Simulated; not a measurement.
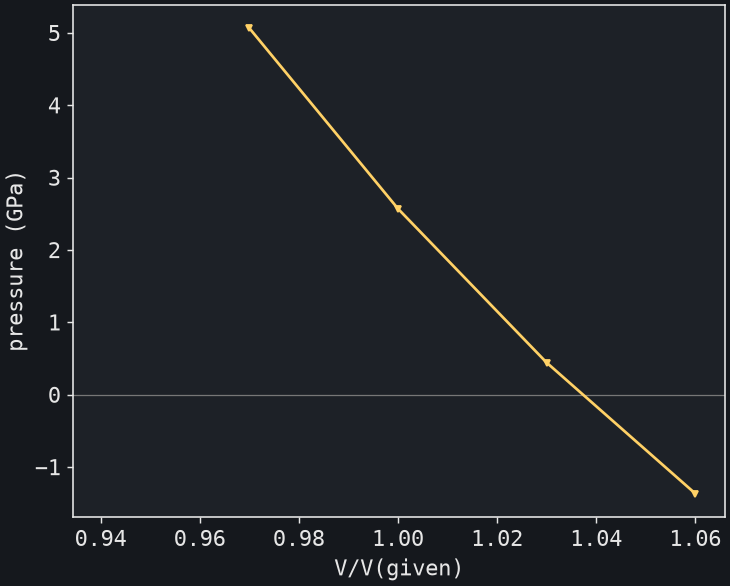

The picture above shows the pressure against V/V(given) for YHg, space group Pm-3m (No. 221).

Cell as given: a = 3.682 Å, b = 3.682 Å, c = 3.682 Å, α = 90.00°, β = 90.00°, γ = 90.00°; 2 atoms.

Method: periodic Kohn-Sham DFT of a crystal at fixed atoms, scaled to the stated factor times the given cell; pressure positive in compression. Level: PBE, no spin-orbit coupling.

```
       setting            value
        method  frozen-core PAW
    relativity           scalar
        k mesh         11×11×11
   occupations      Fermi–Dirac
smearing width          0.08 eV
   wave cutoff           420 eV
       PAW set           soft_2
```

V(given) is 24.96 Å³/atom.

The point at V/V(given) 0.941 is left out of the plot. What does the calculation give there?

| V/V(given) | pressure (GPa) |
| --- | --- |
| 0.941 | 7.940 |

Note: no spin-orbit coupling on heavy atoms.

Cost: 5 timed runs behind this (inputs of 2 atoms) took 5 to 15 s of wall time each (median 6.3 s), on one thread (processor not recorded). Launch command: `dft run input.yaml --threads 1 --pin off --max-ram 2048MiB --backend cpu --events-out ev --progress --plain --runs-dir out`. The program was a development build.
